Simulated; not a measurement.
# La4Sb3: what the fields show

```
Sb La
1.0
     9.60018    0.00000    0.00000
     0.00000    9.60018    0.00000
     0.00000    0.00000    9.60018
Sb La
12 16
Direct
  0.37500 0.00000 0.25000
  0.87500 0.50000 0.75000
  0.25000 0.37500 0.00000
  0.75000 0.87500 0.50000
  0.12500 0.00000 0.75000
  0.62500 0.50000 0.25000
  0.75000 0.12500 0.00000
  0.25000 0.62500 0.50000
  0.00000 0.25000 0.37500
  0.50000 0.75000 0.87500
  0.00000 0.75000 0.12500
  0.50000 0.25000 0.62500
  0.07100 0.07100 0.07100
  0.57100 0.57100 0.57100
  0.32100 0.67900 0.17900
  0.82100 0.17900 0.67900
  0.92900 0.42900 0.07100
  0.42900 0.92900 0.57100
  0.17900 0.32100 0.67900
  0.67900 0.82100 0.17900
  0.07100 0.92900 0.42900
  0.57100 0.42900 0.92900
  0.32100 0.32100 0.32100
  0.82100 0.82100 0.82100
  0.42900 0.07100 0.92900
  0.92900 0.57100 0.42900
  0.67900 0.17900 0.32100
  0.17900 0.67900 0.82100
```

Space group I-43d.

Computed with an electronic-structure code, DFT, PAW plane waves, PBEsol.

Core electrons are frozen (PAW), and the valence fields are smoothed inside the atomic spheres.

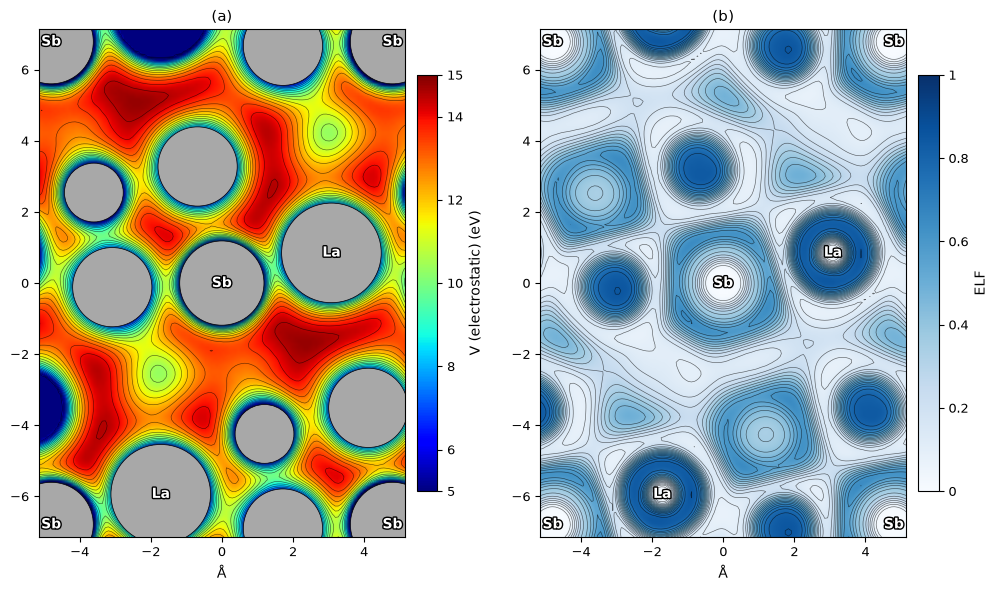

Figure 1. (a) electrostatic potential energy of an electron; (b) electron localisation function on the (101) plane of the conventional cell. Grey discs cover the atomic cores in the potential map.

Question: What do the fields say about this system?

Answer:
- The plane passes through Sb and La nuclei.
- Atoms just off the plane (Sb, 0.8 Å away and La, 0.8 Å away) can leave unmarked features too.
- La–Sb (3.20 Å): the ELF peaks at about 0.55 in the valence shell of Sb, 1.3 Å from its nucleus, and drops to about 0.20 between the two atoms (no localised pair shows between them).
- The features right at La lie inside the PAW spheres, where the map follows smoothed inner orbitals and isn't to be read closely.
- Outside the cores the potential energy rises away from the atoms and is highest about 2.6 Å from the nearest atoms; its zero is arbitrary.

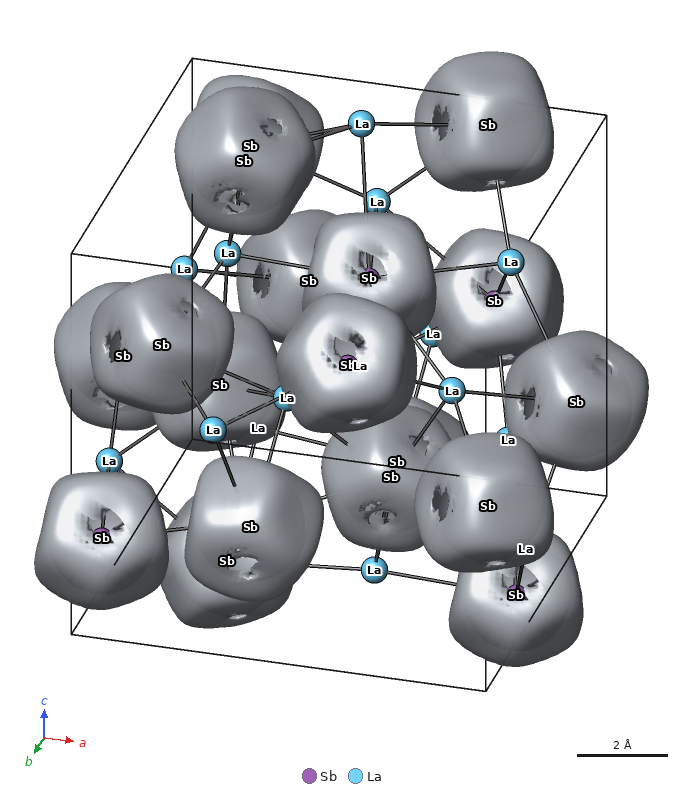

Figure 2. Isosurface of the electron localisation function at 0.55 (grey), seen at an oblique angle. Core shells are left out. Sticks mark near contacts.

Question: Describe the localisation domains.

Answer: At this value the surface marks out twelve regions wrapped around Sb (the valence shell of each), counted in one cell of 28 atoms. Regions shared between cells count once. Profiles from the grid: La–Sb (3.45 Å): the ELF peaks at about 0.60 in the valence shell of Sb, 1.4 Å from its nucleus, and drops to about 0.15 between the two atoms; no shared electron pair shows on this line.

Question: Does the calculation make it a metal, or give it a gap?

Answer: It has no gap at the Fermi level at this level of theory.

Question: How much charge does the calculation move between the atoms?

Answer: Electrons move from La towards Sb. Bader charges: Sb −1.57 and La +1.18 e.

The run behind this (14 atoms in its input) needed 4.1 min (wall time) on one thread (processor not recorded). The program was a development build.
